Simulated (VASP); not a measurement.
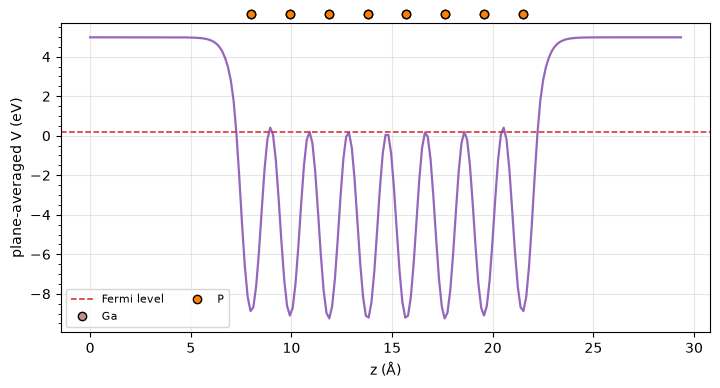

Figure 1: GaP (slab). Plane average of the electrostatic potential energy of an electron across the slab. Circles mark the heights of the atoms.

Not relaxed (largest force 2.0 eV/Å).

These are results of VASP, Kohn-Sham DFT of a periodic cell, PBEsol, VASP PAW PBE potentials, recommended, not measurements.

### How far above the Fermi level of the calculation is the vacuum level?

4.8 eV. The slab has a gap, so where the Fermi level lies in it, or at its edge, is a convention, and this isn't a work function in the metallic sense.

### What are the slab's thickness and the vacuum gap?

The outermost nuclei are 13.5 Å apart, in 8 atomic planes; the rest of the cell's height, 16.0 Å, is vacuum.

Cost: the VASP run behind this took 7.1 min of wall time on 8 MPI ranks of Intel Xeon Platinum 8488C (Sapphire Rapids). Command: `mpirun -np 8 vasp_std > vasp.out`. The host was shared with other jobs.
